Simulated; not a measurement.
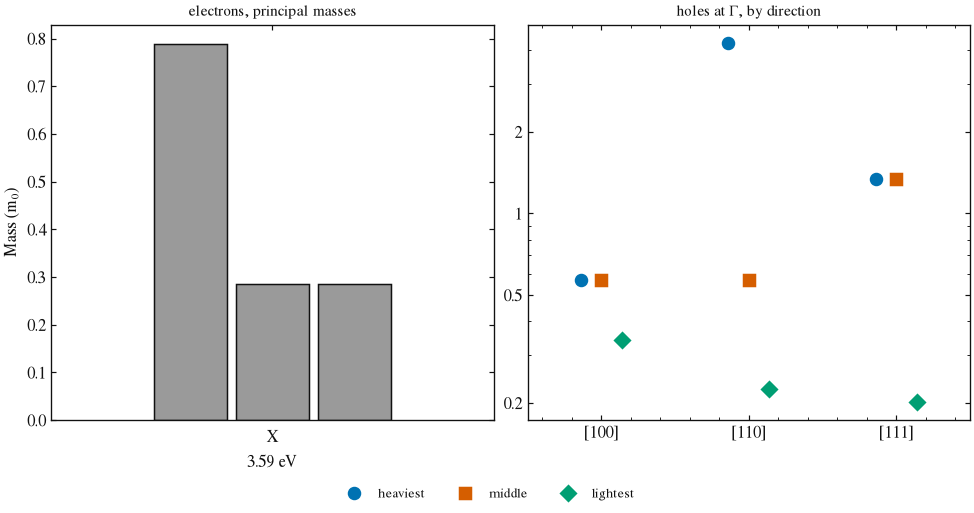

Effective masses at the band extrema of zincblende BeS, space group F-43m, 2 atoms in the primitive cell, in a cell relaxed beforehand (cubic a = 4.868 Å), in units of the free-electron mass, from finite differences of the levels. Left, the three principal masses of each conduction valley, with its energy above the valence top; right, the masses of the bands that meet at the valence top.

Computed with an electronic-structure code: r2SCAN, built-in PAW set, no spin polarisation, no spin-orbit coupling, 8×8×8 k mesh, 500 eV cutoff, fixed occupations.

Q: What are the masses of the lowest valley?

A: It lies at X, 3.59 eV above the valence top, with one mass of 0.79 and two of 0.285. Its 3 equivalent valleys give a density-of-states mass N^(2/3) (m1 m2 m3)^(1/3) = 0.833, and averaged over them a conductivity mass 3/(1/m1 + 1/m2 + 1/m3) = 0.362.

Q: How do the hole masses depend on direction?

A: Along [100] 0.567, 0.567 and 0.341; along [110] 4.26, 0.567 and 0.224; along [111] 1.34, 1.34 and 0.201.

The PAW data sets were made with another functional. LDA, GGA and most meta-GGA functionals understate gaps. Without spin-orbit coupling the bands that meet at the top aren't the heavy and light holes of experiment. An understated gap makes light masses too light.

Time and hardware: the run behind this (2 atoms in its input) took 4.5 s of wall time on one thread of Arm Neoverse V1, with a peak memory of 0.31 GiB. The command was `dft run input.yaml --threads 1 --pin off --max-ram 3072MiB --backend cpu --events-out ev --progress --plain --runs-dir out`. The host was shared, so the time is rough. The program was a development build.
